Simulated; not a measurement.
**MnMoN₂: band-structure calculation**

The run: band-structure calculation of MnMoN₂ (P6₃/mmc, 8 atoms in the cell). Method and program: DFT PBE, scalar-relativistic, plane waves, PAW, spin-polarised.

The structure comes from a database or a generator, so it may or may not be a known phase. Figures and captions count atoms from 1; the log counts them from 0 in places.

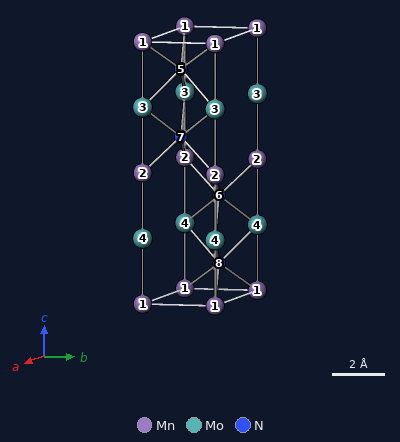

The structure (ball-and-stick view of the cell of the calculation, seen at an oblique angle; atoms are numbered from 1 in the order of the input). An atom can appear more than once, as a periodic image.

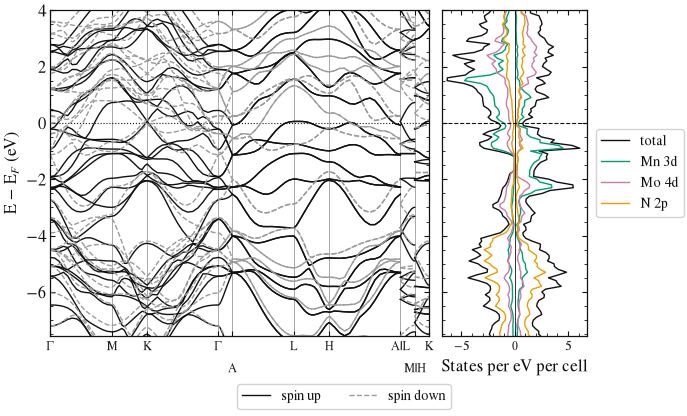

Band structure along Γ–M–K–Γ–A–L–H–A|L–M|H–K and density of states (projected on Löwdin-orthogonalised atomic shells), with energies from the Fermi level. Bands cross the Fermi level: a metal at this level of theory.

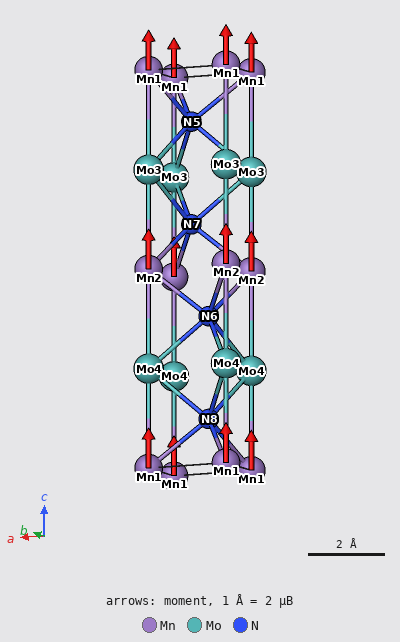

Magnetic moments of the sites as red arrows (ball-and-stick view of the cell of the calculation, seen at an oblique angle; atoms are numbered from 1 in the order of the input); small moments hardly show. The run is collinear, so the axis drawn is arbitrary. Site moments: Mn1, Mn2 (2.19 μB). They are counted near the atoms and needn't add up to the moment of the cell.

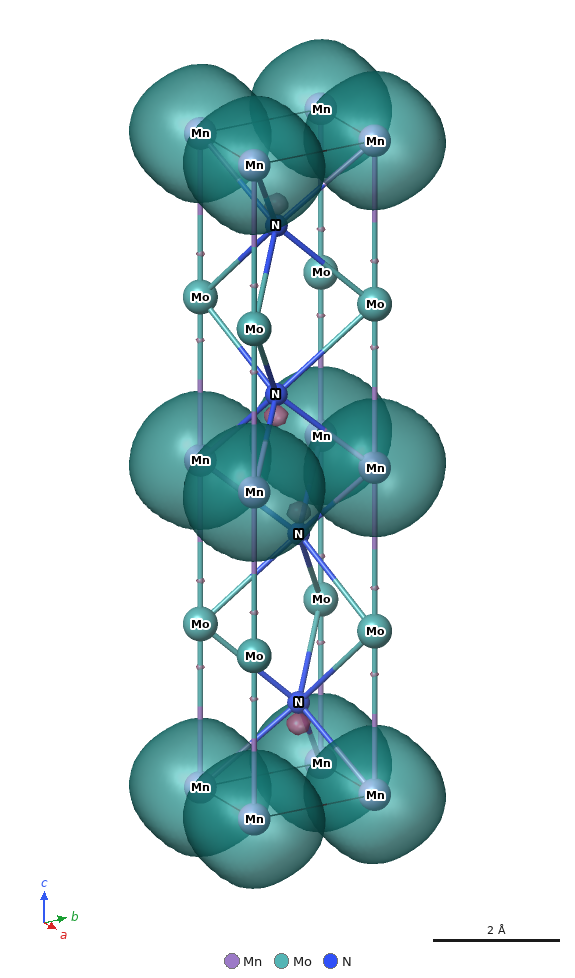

Isosurfaces of the magnetisation density (up minus down) at +0.04 (teal) and −0.04 e/Å³ (pink), seen slightly off an axis. Sticks mark near contacts. The outline is the cell set on symmetry axes. The cell of the calculation (8 atoms) carries 5.0 μB net. The fields are those of the smooth PAW valence density.

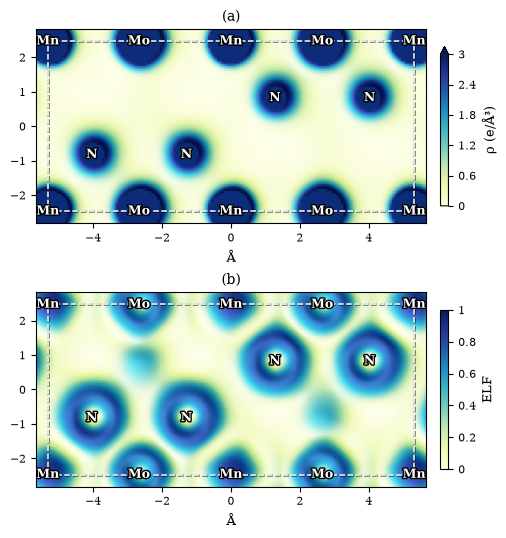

(a) valence electron density; (b) ELF on the (110) plane of the conventional cell. The section cuts through Mn, Mo and N sites. Mn–N (2.09 Å): ρ is about 0.54 e/Å³ halfway; the ELF is about 0.25 at the midpoint; a polar contact without a shared pair, in a metal. Mo–N (2.14 Å): ρ at the midpoint is about 0.68 e/Å³; the ELF is about 0.25 at the midpoint; a polar contact without a shared pair, in a metal. Mn–Mo (2.66 Å): the density is about 0.32 e/Å³ at the midpoint; the ELF is about 0.20 at the midpoint (no localised pair between them). Away from the nuclei the density in this plane falls to 0.09 e/Å³ at its lowest. The ELF has a maximum of about 0.55 in the space between the atoms. The strong features right at Mn and Mo lie inside the PAW spheres (semicore, d or f shells) and say nothing about bonding.

The input that produced these results follows, with the program's output.

### Input file
```yaml
crystal:
  lattice:
    - [2.8498194545, 0.0, 0.0]
    - [-1.4249097272, 2.4680160438, 0.0]
    - [0.0, 0.0, 10.6313356599]
  atoms:
    - { symbol: Mn, position: [0.0, 0.0, 0.0], spin: 2.41 }
    - { symbol: Mn, position: [0.0, 0.0, 0.5], spin: 2.41 }
    - { symbol: Mo, position: [0.0, 0.0, 0.75] }
    - { symbol: Mo, position: [0.0, 0.0, 0.25] }
    - { symbol: "N", position: [0.6666666667, 0.3333333333, 0.8791303779] }
    - { symbol: "N", position: [0.3333333333, 0.6666666667, 0.3791303779] }
    - { symbol: "N", position: [0.6666666667, 0.3333333333, 0.6208696221] }
    - { symbol: "N", position: [0.3333333333, 0.6666666667, 0.1208696221] }
basis:
  ecutwfc: 420
kpoints:
  mp_grid: { grid: [18, 18, 4] }
  band_path:
    path:
      - [[0.0, 0.0, 0.0], [0.5, 0.0, 0.0], [0.33333333, 0.33333333, 0.0], [0.0, 0.0, 0.0], [0.0, 0.0, 0.5], [0.5, 0.0, 0.5], [0.33333333, 0.33333333, 0.5], [0.0, 0.0, 0.5]]
      - [[0.5, 0.0, 0.5], [0.5, 0.0, 0.0]]
      - [[0.33333333, 0.33333333, 0.5], [0.33333333, 0.33333333, 0.0]]
    npoints: 14
hamiltonian:
  xc: pbe
scf:
  occupations: { method: gaussian, width: 0.1 }
  n_extra_bands: 20
output:
  forces: true
  stress: true
  eigenvalues: true
  populations: true
  dos: { projected: true, de: 0.02, nscf_kmesh: { grid: [22, 22, 5] } }
  bader: true
  write_density: true
  write_potential: true
  elf: true
  volumetric_format: npy
magnetization:
  spin_polarized: true
checkpoint:
  read: start.run
  write: ck
  compress: false
  write_wavefunctions: false
  write_every: 100000
```

Run as:
```bash
dft run input.yaml --threads 1 --pin off --max-ram 2560MiB --backend cpu --events-out ev --progress --plain --runs-dir out
```

### The program's output
```
Warning: checkpoint.read: spin seed differs: saved a4aae07e8769…, current e7bf8b8de307…; the loaded state replaces the seed-built initial guess (but the starting_ns of a DFT+U solve that opens without the state's occupation matrices), so the run may converge into the producing seed's basin, or, where the symmetry group that follows from this deck's starting moments and starting_ns does not hold the saved magnetisation, lose that magnetisation at its first build. Where atoms have moved since the state was saved, this difference can also decide whether moments are moved with them. A self-consistent run of this deck without the state starts from its starting moments and, under a DFT+U term, its starting_ns
scf.n_extra_bands = 20 over 39 filled bands (N_el = 78.0): the run solves 59 bands
Engine: dft, x86_64-unknown-linux-gnu
Pseudopotentials: kind: paw
Pseudopotential: Mn, paw, valence charge 15, recommended cutoff 420 eV (normal), Mn.paw
Pseudopotential: Mo, paw, valence charge 14, recommended cutoff 420 eV (normal), Mo.paw
Pseudopotential: N, paw, valence charge 5, recommended cutoff 420 eV (normal), N.paw
Functional definition: PBE
  parameter kappa = 0.804
  parameter beta = 0.06672455060314922
  exchange = pbe_x(kappa = kappa, mu = beta*pi^2/3)
  correlation = pbe_c(beta = beta)
Crystal: 8 atoms, lattice volume = 74.774 Å³
Basis set: ecut = 420 eV, 1475 PW (Γ), exchange–correlation on 40×40×144 points (8 copies of the dense FFT grid, shifted against one another)
Bands: 59, of which v1, the nominal top of the filled ones, is band 39 counted from 1 (38 counted from 0)
Symmetry: 24 space group operations
Space group: P63/mmc (ITA 194), of the structure as read, at distance tolerance 4.2e-5 Å
Magnetic group: BNS 194.263 (UNI 1493), of the structure as read, at distance tolerance 4.2e-5 Å
k-points: 111 of 1296
Non-local potential: Mn, projectors of the file, l = 0: 3, l = 1: 2, l = 2: 3, l = 3: 1
Non-local potential: Mo, projectors of the file, l = 0: 3, l = 1: 2, l = 2: 2, l = 3: 1
Non-local potential: N, projectors of the file, l = 0: 2, l = 1: 2, l = 2: 1
PAW form: soft (Blöchl's): semilocal exchange-correlation on the pseudo side does not see the compensation charge
PAW one-centre angular grid: Mn, 590 points (default); XC on 64 Gauss nodes
PAW one-centre angular grid: Mo, 590 points (default); XC on 64 Gauss nodes
PAW one-centre angular grid: N, 110 points (default); XC on 64 Gauss nodes
Initial density: read from a saved state, or passed on in memory by an earlier SCF of this step, an earlier step, the calling program or the single point that the run made first
Stability of the state it starts from, as read at its close in the collinear treatment: not read negative (Ritz values of 1 − χ₀K, real part plus size of imaginary part, from 0.43 to 0.48, by its mixing steps under the symmetry group of the SCF that read it); its run was given moments
Starting moments: Σ|m| = 4.82 μB on 2 of 8 sites; this step starts from the density that it was given
Initial wavefunctions: pseudopotential atomic-orbital guess
Functional: x = pbe(κ = 0.804, μ = 0.2195149727645171), c = pbe(β = 0.06672455060314922)
iter 1 solved again at ethr=2.39e-7 eV; its pass at ethr=3.10e-3 eV (dr2=1.87e-4 eV) is discarded
SCF iter   1: F=—  HF=-19248.599541 eV  |F-HF|=—  |Δ(HF+E_count)|=         —  Δρ=6.02e-7 (↑6.02e-7 ↓4.99e-7)  dr2=6.94e-10  dr2_m=1.04e-11  M=4.957 μB ∫|m|=5.165 μB  β_m=0.30  ethr=2.39e-7  ⟨swp⟩=3.0  Hψ=79967  notcnv=0
eigensolver tolerance schedule: the retry pair's looser diagonalisation over-reported the residual by 269183.24 of it (diagonalisation noise at an unbounded share of the residual, at the tolerance the schedule requests for it); recorded, not acted on — ethr = c·dr2/N_el stays at c = 1.0e-1
preconditioner: auto → Kerker (q_TF=auto, 2.748 Å⁻¹)  [metal: Δε(μ)=0.009 eV  Ē_g=11.466 eV  σ=0.100 eV  W_gap=0.05  n_scr=26 (ndim 8)  ℏωp=29.1 eV  f_vac=0.000  D(μ)=3.32/eV (n_scr^D=38)]
spin=Collinear: Kerker preconditioning applied to the charge; magnetization (m = ρ↑ − ρ↓) channel mixes plain (no charge-response kernel on spin).
SCF iter   2: F=—  HF=-19248.599540 eV  |F-HF|=—  |Δ(HF+E_count)|=   9.66e-7  Δρ=3.04e-7 (↑3.04e-7 ↓2.87e-7)  dr2=2.63e-10  dr2_m=1.54e-12  M=4.957 μB ∫|m|=5.165 μB  β_m=0.25  ethr=1.00e-12  ⟨swp⟩=11.9  Hψ=81245  notcnv=0
SCF iter   3: F=-19248.599540 eV  HF=-19248.599540 eV  |F-HF|=2.91e-11  |Δ(HF+E_count)|=  2.55e-11  Δρ=1.49e-7 (↑1.49e-7 ↓1.34e-7)  dr2=4.19e-11  dr2_m=5.49e-13  M=4.957 μB ∫|m|=5.165 μB  ethr=1.00e-12  ⟨swp⟩=4.0  Hψ=46049  notcnv=0
SCF 1 converged in 3 iterations: F = -19248.599540 eV  dr2 = 4.19e-11
  greatest PAW one-centre occupation: 1.001 electrons in one spin orbital (limit 2), on the Mn atom at site 1 (counted from 0), in its partial waves of l = 1
NSCF: frozen V_eff on 129 k-points
NSCF: frozen V_eff on 156 k-points
SCF converged after 3 iterations
Magnetization: 4.9569 μB (41.4784 up, 36.5216 down)
Absolute magnetization: 5.1741 μB (∫|ρ↑−ρ↓|, with the PAW one-centre terms)
Spin contamination: 0.1733 ħ² per cell (⟨S²⟩ above its minimum at these occupations)
Per-site moments (μB) at R_I (Å): [(2.1929324196395767, 0.8611668527830451), (2.1929324196395763, 0.8611668527830451), (0.04183677945189192, 0.883926456987547), (0.04183677945189203, 0.883926456987547), (0.003661860687276642, 0.8611668527830452), (0.0036618606872765467, 0.8611668527830452), (0.0036618606872764747, 0.8611668527830451), (0.0036618606872765185, 0.8611668527830451)]
Free energy (F): -19248.599540 eV
Harris-Foulkes:  -19248.599540 eV  (|F-HF|=2.91e-11)
Internal energy: -19248.582919 eV  (E = F + TS)
E sigma→0 (E₀):  -19248.591230 eV
Entropy (-TS):   -0.016622 eV (-2.078 meV/atom)
Fermi energy:    19.403368 eV
--- Per-component energies (eV) ---
  E_band       = -364.860078
  E_kinetic    = 2019.200456
  E_local      = -5619.765446  (includes V_loc(G=0)·N_el)
  E_nonlocal   = 951.781431
  E_hartree    = 2151.803531
  E_xc         = -837.081759
  E_vxc        = -1058.337759  (∫ρ·V_xc dr)
  E_paw        = -9511.580833  (= ΣΔE_a)
  E_vpaw       = -961.346246  (= ΣTr[D̂ρ^β])
  E_aug_tail   = 0.000404  (compensation charges beyond the density's cutoff)
  E_ewald      = -8402.940703
  E_smearing   = -0.016622  (= −TS)
  E_closure    = -0.000000  (closes the sum)
  Σ components = -19248.599540   (vs F -19248.599540, Δ=0.00e0)
--- Forces (eV/Å), atoms counted from 1 ---
  atom   1  Mn    -0.00000000     0.00000000    -0.00000000
  atom   2  Mn    -0.00000000     0.00000000     0.00000000
  atom   3  Mo     0.00000000     0.00000000     0.00000000
  atom   4  Mo     0.00000000     0.00000000    -0.00000000
  atom   5  N     -0.00000000     0.00000000    -0.00611490
  atom   6  N      0.00000000    -0.00000000    -0.00611490
  atom   7  N     -0.00000000     0.00000000     0.00611490
  atom   8  N      0.00000000    -0.00000000     0.00611490
  max |Σ_I F_I| component: 3.70e-17 eV/Å
--- Stress (GPa, compression-positive) ---
        0.040792       0.000000       0.000000
        0.000000       0.040792       0.000000
        0.000000       0.000000       0.024554
  P = ⅓ Tr σ = 0.0354 GPa (0.354 kbar)
--- Band table (eV; the first three rows and the last of 222) ---
  k-point 0 ↑: bands = ["-61.4895", "-61.4894", "-42.9319", "-42.9315", "-30.3006", "-30.2968", "-30.1681", "-30.1681", "-30.1681", "-30.1681", "-17.2715", "-17.2565", "-16.4796", "-16.4796", "-16.4795", "-16.4795", "1.5733", "2.4441", "2.7221", "3.9192", "10.3375", "12.1919", "12.9408", "13.9618", "13.9618", "14.3315", "14.3315", "14.6259", "14.8873", "14.8873", "15.9893", "15.9893", "16.6843", "17.0441", "17.0441", "17.1111", "17.1111", "17.4637", "17.4944", "17.4944", "18.4562", "19.1852", "19.1852", "19.8458", "20.5991", "20.5991", "21.2980", "21.2980", "21.9428", "21.9428", "22.1866", "22.1866", "23.8533", "24.1867", "26.8398", "27.4218", "28.9520", "32.2989", "33.1859"]
  k-point 1 ↑: bands = ["-61.4894", "-61.4894", "-42.9319", "-42.9316", "-30.3000", "-30.2974", "-30.1681", "-30.1681", "-30.1681", "-30.1681", "-17.2693", "-17.2587", "-16.4796", "-16.4796", "-16.4795", "-16.4795", "1.6425", "2.1539", "3.0556", "3.7971", "10.5164", "11.6738", "13.4521", "13.9960", "13.9960", "14.2376", "14.2376", "14.4970", "15.0502", "15.0502", "15.7758", "15.7758", "16.7131", "17.0674", "17.0674", "17.1507", "17.1507", "17.2054", "17.7132", "17.7132", "18.7912", "18.8649", "18.8649", "19.7115", "20.8366", "20.8366", "21.2842", "21.2842", "21.9408", "21.9408", "22.1134", "22.1134", "23.8872", "24.1271", "26.8777", "27.2441", "29.4205", "31.5661", "33.7230"]
  k-point 2 ↑: bands = ["-61.4894", "-61.4894", "-42.9317", "-42.9317", "-30.2987", "-30.2987", "-30.1681", "-30.1681", "-30.1681", "-30.1681", "-17.2640", "-17.2640", "-16.4796", "-16.4796", "-16.4796", "-16.4796", "1.8436", "1.8436", "3.4761", "3.4761", "11.0022", "11.0022", "14.0881", "14.0881", "14.0945", "14.0945", "14.0945", "14.0945", "15.3919", "15.3919", "15.3919", "15.3919", "16.8724", "16.8724", "17.1207", "17.1207", "17.1207", "17.1207", "18.2631", "18.2631", "18.2631", "18.2631", "19.3231", "19.3231", "21.1601", "21.1601", "21.1601", "21.1601", "21.9839", "21.9839", "21.9839", "21.9839", "23.9946", "23.9946", "27.0082", "27.0082", "30.4287", "30.4287", "34.5546"]
  k-point 110 ↓: bands = ["-58.8275", "-58.8275", "-42.7262", "-42.7262", "-27.8299", "-27.8299", "-27.6330", "-27.6330", "-27.6330", "-27.6330", "-17.2001", "-17.2001", "-17.1019", "-17.1019", "-16.9762", "-16.9762", "3.7812", "3.7812", "4.1382", "4.1382", "11.3209", "11.3209", "12.5355", "12.5355", "12.9446", "12.9446", "12.9928", "12.9928", "13.9259", "13.9259", "14.7490", "14.7490", "17.6777", "17.6777", "19.2328", "19.2328", "19.7495", "19.7495", "20.4507", "20.4507", "20.7306", "20.7306", "21.2154", "21.2154", "21.7800", "21.7800", "22.8423", "22.8423", "23.8591", "23.8591", "24.1564", "24.1564", "30.0015", "30.0015", "30.4592", "30.4592", "30.4725", "30.4725", "31.8404"]
--- Löwdin populations: 8 sites ---
  site symbol       q [e]    m [muB]
     0     Mn     14.1528     2.4097
     1     Mn     14.1528     2.4097
     2     Mo     13.2705     0.0685
     3     Mo     13.2705     0.0685
     4      N      5.7004     0.0023
     5      N      5.7004     0.0023
     6      N      5.7004     0.0023
     7      N      5.7004     0.0023
  spilling = 0.004512 (of n_electrons = 78.000000)
--- Bader charges: 8 sites ---
  site symbol  charge [e]  shift [e]    m [muB]
     0     Mn      1.2331     0.0026     2.3762
     1     Mn      1.2331     0.0026     2.3762
     2     Mo      1.4687     0.0003     0.0565
     3     Mo      1.4687     0.0003     0.0565
     4      N     -1.3509     0.0015     0.0228
     5      N     -1.3509     0.0015     0.0228
     6      N     -1.3509     0.0015     0.0228
     7      N     -1.3509     0.0015     0.0228
  estimated error of the sums over rays = 5.5e-4 e
```

### File bader_charges.tsv
```
# site	symbol	x_ang	y_ang	z_ang	partial_charge_e	electrons	volume_ang3	relative_density_drop	shared_charge_e	partial_wave_shift_e	spin_moment_mub
# quadrature_error_electrons = 5.5e-4
0	Mn	0.0000	0.0000	0.0000	1.23307	23.76693	8.17	-	1.23307	0.00264	2.37623
1	Mn	0.0000	0.0000	5.3157	1.23307	23.76693	8.17	-	1.23307	0.00264	2.37623
2	Mo	0.0000	0.0000	7.9735	1.46870	40.53130	10.69	-	1.46870	0.00029	0.05652
3	Mo	0.0000	0.0000	2.6578	1.46871	40.53129	10.69	-	1.46871	0.00029	0.05652
4	N	1.4249	0.8227	9.3463	-1.35089	8.35089	9.26	-	-1.35089	0.00147	0.02284
5	N	0.0000	1.6453	4.0307	-1.35088	8.35088	9.26	-	-1.35088	0.00147	0.02284
6	N	1.4249	0.8227	6.6007	-1.35087	8.35087	9.26	-	-1.35087	0.00147	0.02284
7	N	0.0000	1.6453	1.2850	-1.35091	8.35091	9.26	-	-1.35091	0.00147	0.02284
```

### Summary

```json
{"quantity": "outcome", "value": "converged"}
{"quantity": "space group (tolerance 0.01 Å)", "value": "P6₃/mmc (194)"}
{"quantity": "electrons treated", "value": "78"}
{"quantity": "free energy", "value": "−19248.5995 eV"}
{"quantity": "Fermi energy", "value": "19.403 eV"}
{"quantity": "gap on the k-point mesh", "value": "none (metallic)"}
{"quantity": "net moment of the cell", "value": "4.96 μB"}
{"quantity": "integrated absolute moment", "value": "5.17 μB"}
{"quantity": "pressure", "value": "0.04 GPa"}
{"quantity": "largest force (length of the vector)", "value": "0.006 eV/Å"}
{"quantity": "hardware", "value": "1 thread of Intel Xeon (Granite Rapids), 192 GiB of memory available, shared host"}
{"quantity": "wall time", "value": "1.8 min"}
{"quantity": "peak memory", "value": "0.88 GiB"}
```

### Remarks

Warnings of the run: no lower state was ruled out.
